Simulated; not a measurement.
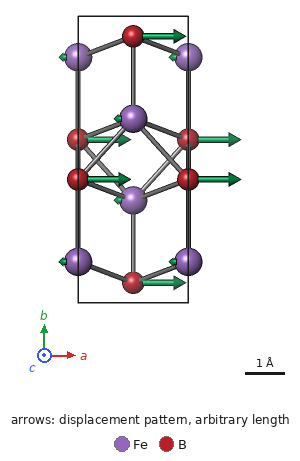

One vibrational mode of crystalline FeB at the zone centre. The green arrows are the displacements of the atoms (eigenvector over the root of the mass), of arbitrary overall length and sign. A ball-and-stick model of the conventional cell (2 times the calculation's cell), seen along the c axis. Lengths and directions refer to the drawn axes.

Computed with DFT PBE, scalar-relativistic, plane waves, PAW.

Input file:
```yaml
crystal:
  lattice:
    - [1.445442841, -3.755897326, 0.0]
    - [1.445442841, 3.755897326, 0.0]
    - [0.0, 0.0, 2.9487438275]
  atoms:
    - { symbol: Fe, position: [0.8574043449, 0.1425956551, 0.75], spin: 1.51 }
    - { symbol: Fe, position: [0.1425956551, 0.8574043449, 0.25], spin: 1.51 }
    - { symbol: B, position: [0.5694941649, 0.4305058351, 0.75] }
    - { symbol: B, position: [0.4305058351, 0.5694941649, 0.25] }
basis:
  ecutwfc: 420
kpoints:
  mp_grid: { grid: [16, 16, 16] }
hamiltonian:
  xc: pbe
scf:
  occupations: { method: gaussian, width: 0.2 }
output:
  eigenvalues: true
  populations: true
magnetization:
  spin_polarized: true
phonons:
  method: dfpt
  eigenvectors: true
```

Run as
```bash
dft run input.yaml --threads 1 --pin off --max-ram 2560MiB --backend cpu --events-out ev --progress --plain --runs-dir out
```

The frequencies depend somewhat on the k-mesh and the smearing.

What mode is this, and where does it lie in the spectrum?

Answer. This is the B₃u mode at 535 cm⁻¹, optical level 7 of 9, counted from below, infrared-active by symmetry. The B sublattice moves against the Fe sublattice, along a; the kinetic energy is shared as B 84 %, Fe 16 %. In this calculation the crystal has no gap, so free carriers would screen its infrared response.

Time and hardware: the PBE phonon run behind this took 28 min (wall time) on one thread of Intel Xeon Platinum 8488C (Sapphire Rapids), with a peak memory of 1.9 GiB. The host was shared with other jobs. The program was a development build.
